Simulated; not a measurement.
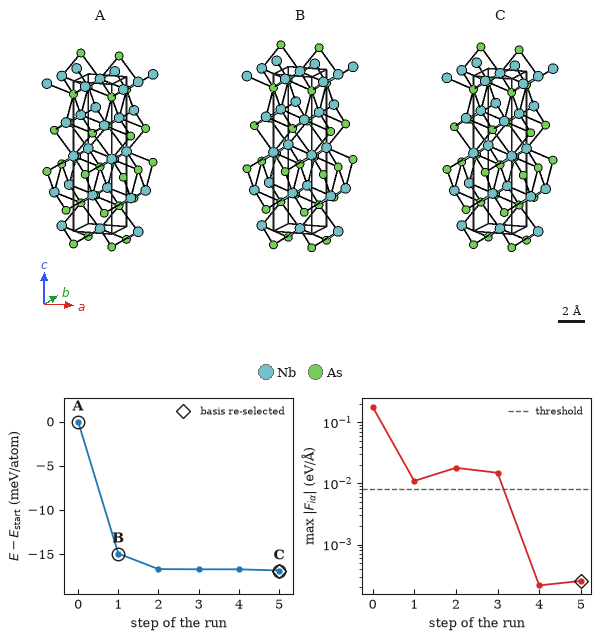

Frames of a relaxation of crystalline NbAs (set up in I4_1md), marked on the history of the run. Style: ball-and-stick. Shown: the cell of the calculation, slightly off an axis.

Case: biaxial strain in the a-b plane of -6.0 %; c and atoms relaxed.

Theory: DFT PBE, scalar-relativistic, plane waves, PAW. Settings: plane-wave cutoff 420 eV; k-point mesh 10 × 10 × 4; occupations gaussian; smearing width 0.1 eV; no spin polarisation; cell relaxed at fixed a, b, gamma; force threshold 0.008 eV/Å; at most 40 steps.

Describe the path.

Answer. The largest moves relative to the cell, 0.017 Å, are those of Nb and As atoms. By element the largest moves are As 0.017 Å, Nb 0.017 Å. The volume changes by +3.6 %, with a = b unchanged at 3.265 Å, c 12.172 → 12.615 Å (+3.6 %). Near-neighbour distances that change, for instance: As–Nb 2.537 → 2.568 Å, As–Nb 2.574 → 2.604 Å. Bond angles that change, for instance: Nb–As–Nb 131.0° → 128.0°, As–Nb–As 131.0° → 128.0°. The space group stays I4_1md (No. 109). The energy falls by 16.8 meV per atom in 4 accepted moves (5 points after the start). The largest force component goes from 0.18 to 0.00025 eV/Å. The pressure goes from 20.04 to 12.59 GPa. The SCF was repeated once at an unchanged geometry on a basis and grid sized afresh for the cell, which shifted the energy by 0.1 meV per atom at most. Cost: 2.5 min on 1 thread of Intel(R) Xeon(R) 6975P-C (Granite Rapids) (shared host), peak memory 0.7 GiB. Energy changes below include the shifts from bases selected anew. From step 0 to 1: Nb and As atoms move most (0.02 Å), volume +4.9 %, energy −14.9 meV per atom. From step 1 to 5: volume −1.2 %, energy −1.9 meV per atom.

```json
{"step": "0", "E − E(0), meV/atom": "0.00", "largest force component, eV/Å": "0.1797", "pressure, GPa": "20.04", "volume, Å³/atom": "16.220", "note": ""}
{"step": "1", "E − E(0), meV/atom": "-14.93", "largest force component, eV/Å": "0.0110", "pressure, GPa": "10.37", "volume, Å³/atom": "17.011", "note": ""}
{"step": "2", "E − E(0), meV/atom": "-16.69", "largest force component, eV/Å": "0.0180", "pressure, GPa": "12.41", "volume, Å³/atom": "16.827", "note": ""}
{"step": "3", "E − E(0), meV/atom": "-16.71", "largest force component, eV/Å": "0.0149", "pressure, GPa": "12.59", "volume, Å³/atom": "16.809", "note": ""}
{"step": "4", "E − E(0), meV/atom": "-16.72", "largest force component, eV/Å": "0.0002", "pressure, GPa": "12.59", "volume, Å³/atom": "16.810", "note": ""}
{"step": "5", "E − E(0), meV/atom": "-16.85", "largest force component, eV/Å": "0.0003", "pressure, GPa": "12.59", "volume, Å³/atom": "16.810", "note": "same geometry, new basis"}
```
